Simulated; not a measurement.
## Run report: Mo, geometry relaxation

Mo (Im-3m, 1 atom in the cell), computed with DFT, PBEsol, plane waves, PAW, no spin polarisation.

The structure derives from an entry of the Crystallography Open Database. Some settings of this run were made unusual or wrong on purpose. Figures and captions count atoms from 1; the log counts them from 0 in places.

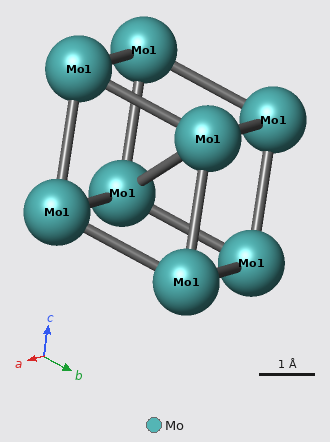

The structure as given in the input (ball-and-stick view of the cell of the calculation, seen slightly off an axis; atoms are numbered from 1 in the order of the input).

## The input
```yaml
crystal:
  lattice:
    - [-1.571, 1.571, 1.571]
    - [1.571, -1.571, 1.571]
    - [1.571, 1.571, -1.571]
  atoms:
    - { symbol: Mo, position: [0.0, 0.0, 0.0] }
basis:
  ecutwfc: 420
kpoints:
  mp_grid: { grid: [18, 18, 18] }
hamiltonian:
  xc: pbesol
scf:
  occupations: { method: fixed }
  max_iter: 60
output:
  forces: true
  eigenvalues: true
  stress: true
relax:
  adjacent_minimum: "off"
  f_tol: 0.005
  max_steps: 80
  cell: { stress_tol: 0.05 }
```

Launched with:
```bash
dft run input.yaml --threads 1 --pin off --max-ram 2560MiB --backend cpu --events-out ev --progress --plain --runs-dir out
```

## What the program printed
```
The last accepted step is kept in [file] (removed where the run ends without a failure and the disk answers)
Engine: dft, x86_64-unknown-linux-gnu
Pseudopotentials: kind: paw
Pseudopotential: Mo, paw, valence charge 14, recommended cutoff 420 eV (normal), Mo.paw
Functional definition: PBEsol
  exchange = pbesol_x
  correlation = pbesol_c
Crystal: 1 atoms, lattice volume = 15.509 Å³
Basis set: ecut = 420 eV, 321 PW (Γ), exchange–correlation on 40×40×40 points (8 copies of the dense FFT grid, shifted against one another)
Bands: 11, of which v1, the nominal top of the filled ones, is band 7 counted from 1 (6 counted from 0)
Symmetry: 48 space group operations
Space group: Im-3m (ITA 229), of the structure as read, at distance tolerance 2.5e-5 Å
k-points: 195 of 5832
Non-local potential: Mo, projectors of the file, l = 0: 3, l = 1: 2, l = 2: 2, l = 3: 1
PAW form: soft (Blöchl's): semilocal exchange-correlation on the pseudo side does not see the compensation charge
PAW frozen core: Mo, regenerated for the run's functional, and the local potential with it (the file was generated under x = pbe(κ = 0.804, μ = 0.2195149727645171), c = pbe(β = 0.06672455060314922))
PAW one-centre angular grid: Mo, 590 points (default); XC on 64 Gauss nodes
Initial density: superposition of atomic densities (neutral atoms: chi_scale 0, normalization atom), corrected by the library's trained network
Initial wavefunctions: pseudopotential atomic-orbital guess
Functional: x = pbesol(κ = 0.804, μ = 0.12345679012345678), c = pbesol(β = 0.046)
SCF iter   1: F=—  HF=-4897.201534 eV  |F-HF|=—  |Δ(HF+E_count)|=         —  Δρ=1.00e-2  dr2=1.33e-2  ethr=1.77e-3  ⟨swp⟩=4.0  Hψ=11396  notcnv=0  defer=364
preconditioner: auto → none  [insulator: Δε(μ)=0.000 eV  Ē_g=10.969 eV  n_scr=0 (ndim 8)  ℏωp=23.1 eV  f_vac=0.000  ε∞_Penn≈5.4]
SCF iter   2: F=—  HF=-4897.196609 eV  |F-HF|=—  |Δ(HF+E_count)|=   4.93e-3  Δρ=3.67e-3  dr2=7.96e-4  ethr=9.51e-5  ⟨swp⟩=2.8  Hψ=4777  notcnv=0  defer=387
SCF iter   3: F=—  HF=-4897.196373 eV  |F-HF|=—  |Δ(HF+E_count)|=   2.36e-4  Δρ=1.26e-3  dr2=9.81e-5  ethr=5.69e-6  ⟨swp⟩=1.4  Hψ=2283  notcnv=0  defer=385
SCF iter   4: F=—  HF=-4897.196343 eV  |F-HF|=—  |Δ(HF+E_count)|=   3.02e-5  Δρ=5.37e-5  dr2=1.09e-7  ethr=7.01e-7  ⟨swp⟩=1.8  Hψ=3136  notcnv=0  defer=30
iter 5 did not close the SCF: its close was put off for the readings that it lacked (scf_convergence_deferred on its scf_iter line)
SCF iter   5: F=-4897.196343 eV  HF=-4897.196343 eV  |F-HF|=8.52e-10  |Δ(HF+E_count)|=   4.06e-8  Δρ=8.52e-6  dr2=3.84e-9  ethr=7.82e-10  ⟨swp⟩=2.5  Hψ=3277  notcnv=0  defer=30
SCF iter   6: F=-4897.196343 eV  HF=-4897.196343 eV  |F-HF|=2.09e-11  |Δ(HF+E_count)|=   3.64e-9  Δρ=9.97e-7  dr2=3.02e-11  ethr=2.75e-11  ⟨swp⟩=3.6  Hψ=9916  notcnv=0
SCF 1 converged in 6 iterations: F = -4897.196343 eV  dr2 = 3.02e-11
  greatest PAW one-centre occupation: 0.999 electrons in one spin orbital (limit 2), on the Mo atom at site 0 (counted from 0), in its partial waves of l = 0
relax step   1: F+E_penalty+E_count = -4897.19634277 eV  Δ(F+E_penalty+E_count) = +0.000e0 eV  max|allowed force component| = 0.000e0 eV/Å  Δτ_max = 0.0000 Å  P = +2.540 GPa  Ω = 15.509 Å³  (6 SCF iters, dr2 threshold 1.00e-7 eV, accepted)
Crystal: 1 atoms, lattice volume = 15.937 Å³
Initial density: handed on by an earlier stage of this run
Initial wavefunctions: those handed on with the density
iter 1 solved again at ethr=1.62e-6 eV; its pass at ethr=3.10e-3 eV (dr2=2.27e-4 eV) is discarded
SCF iter   1: F=—  HF=-4897.192827 eV  |F-HF|=—  |Δ(HF+E_count)|=         —  Δρ=1.87e-3  dr2=2.34e-4  ethr=1.62e-6  ⟨swp⟩=1.8  Hψ=13920  notcnv=0  defer=339
preconditioner: auto → none  [insulator: Δε(μ)=0.000 eV  Ē_g=10.686 eV  n_scr=0 (ndim 8)  ℏωp=22.8 eV  f_vac=0.000  ε∞_Penn≈5.5]
SCF iter   2: F=—  HF=-4897.192855 eV  |F-HF|=—  |Δ(HF+E_count)|=   2.79e-5  Δρ=9.12e-4  dr2=4.65e-5  ethr=1.62e-6  ⟨swp⟩=1.0  Hψ=2145  notcnv=0  defer=227
SCF iter   3: F=—  HF=-4897.192872 eV  |F-HF|=—  |Δ(HF+E_count)|=   1.75e-5  Δρ=1.25e-4  dr2=2.24e-6  ethr=3.32e-7  ⟨swp⟩=2.0  Hψ=2742  notcnv=0  defer=5
SCF iter   4: F=-4897.192872 eV  HF=-4897.192872 eV  |F-HF|=1.29e-8  |Δ(HF+E_count)|=   6.67e-7  Δρ=2.72e-5  dr2=2.49e-8  ethr=7.14e-10  ⟨swp⟩=5.0  Hψ=12217  notcnv=0
SCF 2 converged in 4 iterations: F = -4897.192872 eV  dr2 = 2.49e-8
relax step   2: F+E_penalty+E_count = -4897.19287177 eV  Δ(F+E_penalty+E_count) = +3.471e-3 eV  max|allowed force component| = 0.000e0 eV/Å  Δτ_max = 0.0000 Å  P = -4.902 GPa  Ω = 15.937 Å³  energy of the carried Pulay correction = -7.664e-5 eV  (4 SCF iters, dr2 threshold 1.00e-7 eV, rejected (line search))
Crystal: 1 atoms, lattice volume = 15.653 Å³
iter 1 solved again at ethr=8.48e-7 eV; its pass at ethr=3.10e-3 eV (dr2=1.19e-4 eV) is discarded
SCF iter   1: F=—  HF=-4897.197396 eV  |F-HF|=—  |Δ(HF+E_count)|=         —  Δρ=1.22e-3  dr2=1.01e-4  ethr=8.48e-7  ⟨swp⟩=2.1  Hψ=13839  notcnv=0  defer=363
preconditioner: auto → none  [insulator: Δε(μ)=0.000 eV  Ē_g=10.861 eV  n_scr=0 (ndim 8)  ℏωp=23.0 eV  f_vac=0.000  ε∞_Penn≈5.5]
SCF iter   2: F=—  HF=-4897.197405 eV  |F-HF|=—  |Δ(HF+E_count)|=   9.23e-6  Δρ=6.09e-4  dr2=2.00e-5  ethr=7.19e-7  ⟨swp⟩=1.0  Hψ=2145  notcnv=0  defer=19
SCF iter   3: F=—  HF=-4897.197412 eV  |F-HF|=—  |Δ(HF+E_count)|=   6.33e-6  Δρ=1.17e-4  dr2=2.13e-6  ethr=1.43e-7  ⟨swp⟩=2.0  Hψ=3516  notcnv=0  defer=1
SCF iter   4: F=—  HF=-4897.197410 eV  |F-HF|=—  |Δ(HF+E_count)|=   1.89e-6  Δρ=2.12e-5  dr2=2.63e-8  ethr=1.52e-8  ⟨swp⟩=2.9  Hψ=3463  notcnv=0
SCF iter   5: F=—  HF=-4897.197410 eV  |F-HF|=—  |Δ(HF+E_count)|=   2.73e-7  Δρ=6.69e-6  dr2=6.57e-9  ethr=1.88e-10  ⟨swp⟩=2.0  Hψ=3518  notcnv=0
SCF iter   6: F=—  HF=-4897.197410 eV  |F-HF|=—  |Δ(HF+E_count)|=   2.68e-9  Δρ=1.43e-6  dr2=3.02e-10  ethr=4.69e-11  ⟨swp⟩=3.0  Hψ=3567  notcnv=0
SCF iter   7: F=-4897.197410 eV  HF=-4897.197410 eV  |F-HF|=2.73e-12  |Δ(HF+E_count)|=  1.33e-10  Δρ=1.31e-7  dr2=2.56e-12  ethr=1.00e-12  ⟨swp⟩=4.0  Hψ=9736  notcnv=0
SCF 3 converged in 7 iterations: F = -4897.197410 eV  dr2 = 2.56e-12
relax step   3: F+E_penalty+E_count = -4897.19741019 eV  Δ(F+E_penalty+E_count) = -1.067e-3 eV  max|allowed force component| = 0.000e0 eV/Å  Δτ_max = 0.0000 Å  P = -0.075 GPa  Ω = 15.653 Å³  energy of the carried Pulay correction = -2.592e-5 eV  (7 SCF iters, accepted)
Crystal: 1 atoms, lattice volume = 15.648 Å³
iter 1 solved again at ethr=1.90e-10 eV; its pass at ethr=3.10e-3 eV (dr2=2.66e-8 eV) is discarded
SCF iter   1: F=—  HF=-4897.197412 eV  |F-HF|=—  |Δ(HF+E_count)|=         —  Δρ=1.87e-5  dr2=2.24e-8  ethr=1.90e-10  ⟨swp⟩=2.1  Hψ=13431  notcnv=0
preconditioner: auto → none  [insulator: Δε(μ)=0.000 eV  Ē_g=10.865 eV  n_scr=0 (ndim 8)  ℏωp=23.0 eV  f_vac=0.000  ε∞_Penn≈5.5]
SCF iter   2: F=-4897.197412 eV  HF=-4897.197412 eV  |F-HF|=1.43e-9  |Δ(HF+E_count)|=   1.15e-7  Δρ=9.27e-6  dr2=4.66e-9  ethr=1.01e-10  ⟨swp⟩=3.7  Hψ=9569  notcnv=0
SCF 4 converged in 2 iterations: F = -4897.197412 eV  dr2 = 4.66e-9
relax step   4: F+E_penalty+E_count = -4897.19741196 eV  Δ(F+E_penalty+E_count) = -1.774e-6 eV  max|allowed force component| = 0.000e0 eV/Å  Δτ_max = 0.0000 Å  P = +0.001 GPa  Ω = 15.648 Å³  energy of the carried Pulay correction = -2.515e-5 eV  (2 SCF iters, dr2 threshold 1.42e-8 eV, accepted)
Initial wavefunctions: pseudopotential atomic-orbital guess (no wavefunctions were taken with the density)
iter 1 solved again at ethr=2.13e-8 eV; its pass at ethr=3.10e-3 eV (dr2=2.98e-6 eV) is discarded
SCF iter   1: F=—  HF=-4897.197436 eV  |F-HF|=—  |Δ(HF+E_count)|=         —  Δρ=1.98e-5  dr2=9.27e-9  ethr=2.13e-8  ⟨swp⟩=3.2  Hψ=17397  notcnv=0  defer=380
SCF iter   2: F=—  HF=-4897.197437 eV  |F-HF|=—  |Δ(HF+E_count)|=   3.79e-7  Δρ=9.79e-6  dr2=2.25e-9  ethr=6.62e-11  ⟨swp⟩=2.0  Hψ=2892  notcnv=0  defer=222
SCF iter   3: F=—  HF=-4897.197437 eV  |F-HF|=—  |Δ(HF+E_count)|=   1.81e-9  Δρ=6.30e-7  dr2=5.86e-11  ethr=1.61e-11  ⟨swp⟩=1.0  Hψ=2145  notcnv=0  defer=222
SCF iter   4: F=-4897.197437 eV  HF=-4897.197437 eV  |F-HF|=1.82e-12  |Δ(HF+E_count)|=  2.18e-11  Δρ=8.83e-8  dr2=5.08e-13  ethr=1.00e-12  ⟨swp⟩=7.4  Hψ=11100  notcnv=0
WARN: a fill by count may have filled part of one level: at k-index 171 the highest filled band, 20.649173 eV, and the lowest empty band, 20.649173 eV, stand 3.553e-15 eV apart, within the solve's uncertainty, 3.162e-6 eV. If they are one level, whatever splits it, however little, can move the result. A smearing (`scf.occupations.method` with a `width`) well over the split that the run's distortions make, where the deck can take one, can fill the level evenly. On an open shell (a free atom, a radical) an even fill, a smearing's or one that the run's symmetry operations hold, can lie tenths of an eV above a state that splits the level, and an energy difference taken against it is then off by as much. To look for that state on an open shell, re-run with `crystal.symmetry.detect: false`, without `crystal.symmetry.time_reversal: true` (on a non-collinear deck from a starting moment too), where the deck allows it, and compare the energies; that run can end on one of several states, or fail to converge. If the gap is true, a tighter SCF threshold (`scf.convergence.dr2_threshold`, or `saddle.dr2_threshold`, `phonons.dr2_threshold` by `fd` or `hamiltonian.hubbard.lr.dr2_threshold` where that key governs the SCF) lowers that uncertainty; where it stays it is the eigensolver's: a larger `scf.n_extra_bands` or, on support functions, `scf.eigensolver.kind: davidson` lowers it. See `scf.occupations.method`, Limitations, in the input reference
SCF 5 converged in 4 iterations: F = -4897.197437 eV  dr2 = 5.08e-13
relax step   5: F+E_penalty+E_count = -4897.19743658 eV  Δ(F+E_penalty+E_count) = -2.462e-5 eV  max|allowed force component| = 0.000e0 eV/Å  Δτ_max = 0.0000 Å  P = +0.000 GPa  Ω = 15.648 Å³  stress off target by 4.10e-5 GPa  SCF on the basis re-selected at this cell (its energy is not comparable with the rows above)  (4 SCF iters)
```

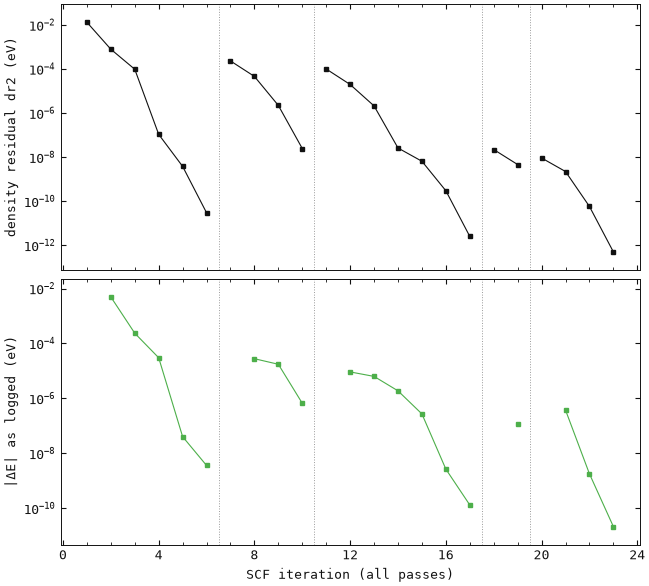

Convergence of the self-consistent field: density residual dr2 and size of the energy change against the SCF iteration. The dotted lines part the SCF passes of the relaxation: geometry steps, rejected trials and re-solves on a re-selected basis. The 5 passes take 2 to 7 iterations each, 23 in all.

```
basis re-selected at this cell: Δ(F+E_penalty+E_count) = -2.462e-5 eV, ΔP = -0.001 GPa vs the last step (what re-selecting the basis moved, of the pressure what is left beyond the Pulay correction that the steps carried, after the strain that the cell walked since its last selection, with what the two solves' SCF thresholds leave and, on support functions, any second-order correction that the steps lacked; it is no measure of the basis error at this ecutwfc). This SCF's stress stands 4.10e-5 GPa from its target on what of the cell is left free (relax.cell.stress_tol is 5.00e-2 GPa) and its largest allowed force component is 0.00e0 eV/Å (relax.f_tol is 5.00e-3 eV/Å): within both
SCF converged after 4 iterations
Free energy (F): -4897.197437 eV
Harris-Foulkes:  -4897.197437 eV  (|F-HF|=1.82e-12)
Internal energy: -4897.197437 eV  (E = F + TS)
E sigma→0 (E₀):  -4897.197437 eV
Fermi energy:    24.888861 eV
--- Per-component energies (eV) ---
  E_band       = -57.055530
  E_kinetic    = 440.615811
  E_local      = -784.542082  (includes V_loc(G=0)·N_el)
  E_nonlocal   = 144.164370
  E_hartree    = 258.022717
  E_xc         = -182.375245
  E_vxc        = -228.425602  (∫ρ·V_xc dr)
  E_paw        = -3143.662999  (= ΣΔE_a)
  E_vpaw       = -144.913486  (= ΣTr[D̂ρ^β])
  E_aug_tail   = 0.000037  (compensation charges beyond the density's cutoff)
  E_ewald      = -1629.629346
  E_core_change = 0.209299  (= ΣΔE_core)
  E_smearing   = -0.000000  (= −TS)
  E_closure    = 0.000000  (closes the sum)
  Σ components = -4897.197437   (vs F -4897.197437, Δ=0.00e0)
--- Forces (eV/Å), atoms counted from 1 ---
  atom   1  Mo    -0.00000000     0.00000000     0.00000000
  max |Σ_I F_I| component: 2.57e-32 eV/Å
--- Stress (GPa, compression-positive) ---
        0.000041      -0.000000      -0.000000
       -0.000000       0.000041      -0.000000
        0.000000      -0.000000       0.000041
  P = ⅓ Tr σ = 0.0000 GPa (0.000 kbar)
--- Band table (eV; the first three rows and the last of 195) ---
  k-point 0: bands = ["-40.3217", "-13.6003", "-13.6003", "-13.6003", "13.6746", "19.5392", "19.5392", "19.5392", "22.5489", "22.5489", "35.6104"]
  k-point 1: bands = ["-40.3139", "-13.6456", "-13.6142", "-13.6006", "13.8116", "19.4620", "19.5273", "19.6677", "22.4337", "22.5509", "35.7129"]
  k-point 2: bands = ["-40.2914", "-13.7748", "-13.6543", "-13.6016", "14.2028", "19.2474", "19.4740", "20.0478", "22.1799", "22.5622", "35.9589"]
  k-point 194: bands = ["-39.8716", "-14.5655", "-14.5655", "-14.5655", "15.4735", "15.4735", "24.8889", "24.8889", "24.8889", "29.9337", "29.9337"]
--- Relaxed structure (4 steps of the walk, 3 accepted, 1 SCFs on fresh bases) ---
  F+E_penalty+E_count = -4897.19743658 eV   max|allowed force component| = 0.000e0 eV/Å   (the final SCF, on the basis selected at the relaxed cell)
  cell:  # Å, volume = 15.6483 Å³
    - [-1.575683396394547, 1.575683396394547, 1.575683396394547]
    - [1.575683396394547, -1.575683396394547, 1.575683396394547]
    - [1.575683396394547, 1.575683396394547, -1.575683396394547]
  atoms:
    - { symbol: Mo, position: [0.0, 0.0, 0.0] }
```

## Trajectory as extended XYZ (Å, eV, eV/Å), 5 frames, from step=1 to step=5
```
1
Lattice="-1.5710 1.5710 1.5710 1.5710 -1.5710 1.5710 1.5710 1.5710 -1.5710" Properties=species:S:1:pos:R:3:forces:R:3 step=1 energy=-4897.19634 pressure_GPa=2.54
Mo    0.0000    0.0000    0.0000    0.0000   0.0000   0.0000
1
Lattice="-1.5853 1.5853 1.5853 1.5853 -1.5853 1.5853 1.5853 1.5853 -1.5853" Properties=species:S:1:pos:R:3:forces:R:3 step=2 energy=-4897.19287 pressure_GPa=-4.90 accepted=F
Mo    0.0000    0.0000    0.0000    0.0000   0.0000   0.0000
1
Lattice="-1.5758 1.5758 1.5758 1.5758 -1.5758 1.5758 1.5758 1.5758 -1.5758" Properties=species:S:1:pos:R:3:forces:R:3 step=3 energy=-4897.19741 pressure_GPa=-0.08
Mo    0.0000    0.0000    0.0000    0.0000   0.0000   0.0000
1
Lattice="-1.5757 1.5757 1.5757 1.5757 -1.5757 1.5757 1.5757 1.5757 -1.5757" Properties=species:S:1:pos:R:3:forces:R:3 step=4 energy=-4897.19741 pressure_GPa=0.00
Mo    0.0000    0.0000    0.0000    0.0000   0.0000   0.0000
1
Lattice="-1.5757 1.5757 1.5757 1.5757 -1.5757 1.5757 1.5757 1.5757 -1.5757" Properties=species:S:1:pos:R:3:forces:R:3 step=5 energy=-4897.19744 pressure_GPa=0.00
Mo    0.0000    0.0000    0.0000    0.0000   0.0000   0.0000
```

## Outcome

| quantity | value |
| --- | --- |
| outcome | converged |
| space group (tolerance 0.01 Å) | Im-3m (229) |
| electrons treated | 14 |
| free energy | −4897.1974 eV |
| Fermi energy | 24.889 eV |
| gap on the k-point mesh | none (metallic) |
| pressure | 0.00 GPa |
| final volume | 15.65 Å³ |
| largest force (length of the vector) at the end | under 0.001 eV/Å |
| final cell | a = 2.729 Å, b = 2.729 Å, c = 2.729 Å, α = 109.47°, β = 109.47°, γ = 109.47° |
| hardware | 1 thread of AMD EPYC (Zen 3), 32 GiB of memory available, shared host |
| wall time | 13 s |
| peak memory | 0.36 GiB |

## What went wrong

This input holds a deliberate fault: fixed occupations whatever the gap (`scf.occupations`). Fixed occupations are valid only where a gap stays open. The program still converged, but the numbers can't be taken as results for the intended system. Notes on the run: filled and empty bands overlap.
